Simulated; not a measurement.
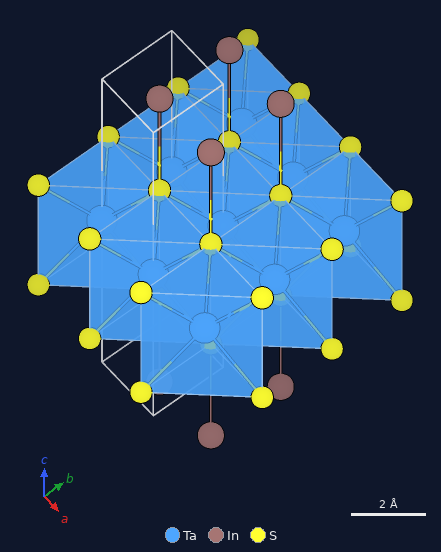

This is a symmetric starting cell of TaInS$_{2}$. Style: polyhedral. Shown: the cell of the calculation, repeated 2 × 2 × 1 with one cell outlined, from a free direction.

These are results of DFT PBE, scalar-relativistic, plane waves, PAW, not measurements. Settings: plane-wave cutoff 420 eV; k-point mesh 15 × 15 × 6; occupations gaussian; smearing width 0.1 eV; no spin polarisation.

Now this is done to it. The cell is strained by −1.2 % along c and +0.3 % across it (volume −0.6 %) and the S atoms are displaced by 0.14 Å relative to the cell. No relaxation follows. The starting cell wasn't computed here and needn't be at equilibrium, so pressure and forces aren't due to the change alone.

### What does the calculation give for the changed structure?

The pressure is 11.0 GPa (not all of it need come from the change, since the unchanged cell can be under pressure at this level too). The principal stresses (compression positive) are 15.8 GPa along c and 8.6 GPa across it. The largest forces, 3.2 eV/Å, act on 2 S atoms of the calculation's cell. The forces point straight back along the displacements (cosine −1.00). Some distances before and after: In–S 2.862 → 2.968 Å, S–Ta 2.465 → 2.373 Å. The space group stays P-6m2 (No. 187).

The changed structure in the same view:

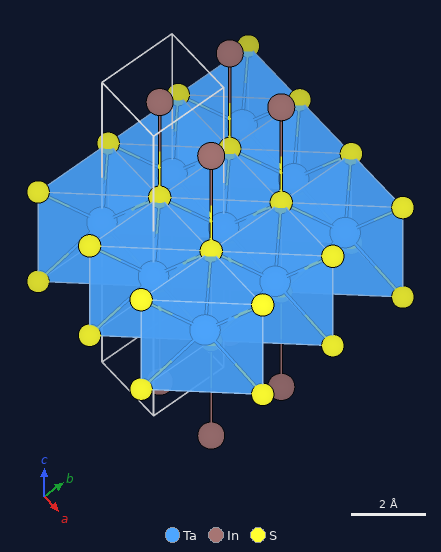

Run time: the PBE single point behind this (4 atoms in its input) took 27 s on one thread (processor not recorded). Command: `dft run input.yaml --threads 1 --pin off --max-ram 1331MiB --backend cpu --events-out ev --progress --plain --runs-dir out`. The program was a development build.
